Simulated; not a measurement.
System: rutile-type SnO₂, space group P4_2/mnm (No. 136), 6 atoms in the cell. The cell is scaled at fixed shape and fractional positions. At 11.92 Å³/atom, a = 4.738 Å, c = 3.187 Å (tetragonal axes). Level of theory: revPBE with D3(BJ) dispersion, built-in PAW, no spin polarisation, no spin-orbit coupling, 6×6×8 k mesh, 420 eV cutoff, Fermi-Dirac smearing of 0.05 eV.

At 11.92 Å³/atom the lowest conduction levels at the points plotted lie 1.35 eV (Γ), 4.52 eV (X), 4.92 eV (M) and 5.01 eV (A) above the valence top at Γ.

Q: How does each level move from 11.21 Å³/atom to 12.64 Å³/atom?

A: Γ falls by 1.40 eV, X falls by 1.32 eV, M falls by 1.37 eV and A falls by 1.27 eV. Straight lines against ln V have slopes of −11.7 eV at Γ, −11.0 eV at X, −11.4 eV at M and −10.6 eV at A. The lowest is the one at Γ, over the whole range, so among these points the gap stays direct.

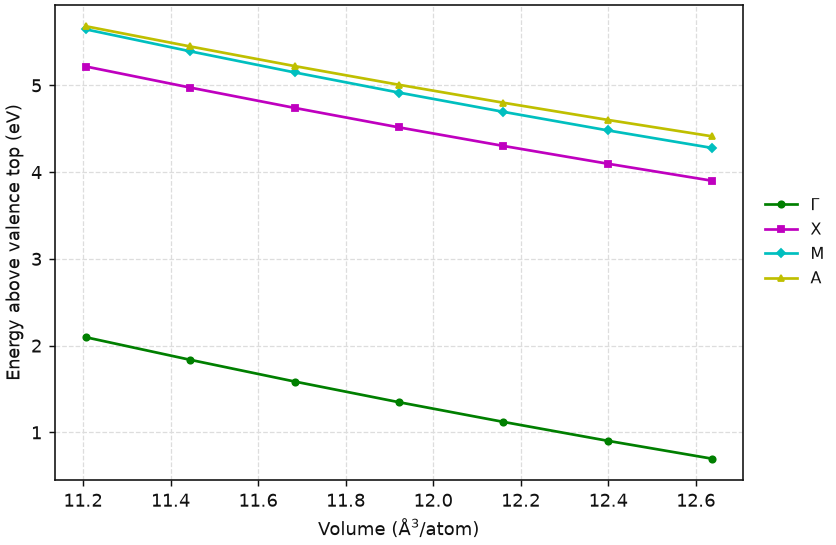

Lowest conduction level at each named k point, counted from the valence-band top at Γ.

```
       volume  Γ (eV)  X (eV)  M (eV)  A (eV)
11.21 Å³/atom    2.10    5.22    5.65    5.68
11.45 Å³/atom    1.84    4.97    5.39    5.45
11.68 Å³/atom    1.59    4.74    5.15    5.22
11.92 Å³/atom    1.35    4.52    4.92    5.01
12.16 Å³/atom    1.12    4.30    4.69    4.80
12.40 Å³/atom    0.90    4.10    4.48    4.60
12.64 Å³/atom    0.70    3.90    4.28    4.41
```

The PAW data sets were made with another functional. LDA, GGA and most meta-GGA functionals understate gaps.

Cost: 7 timed runs behind this (revPBE+D3(BJ) single point; inputs of 6 atoms) took 2.7 to 3.8 s of wall time each (median 3.1 s), on 2 threads of Arm Neoverse V2. Launch command: `dft run input.yaml --threads 2 --pin off --max-ram 5120MiB --backend cpu --events-out ev --progress --plain --runs-dir out`. The hosts were shared with other jobs. The program was a development build.
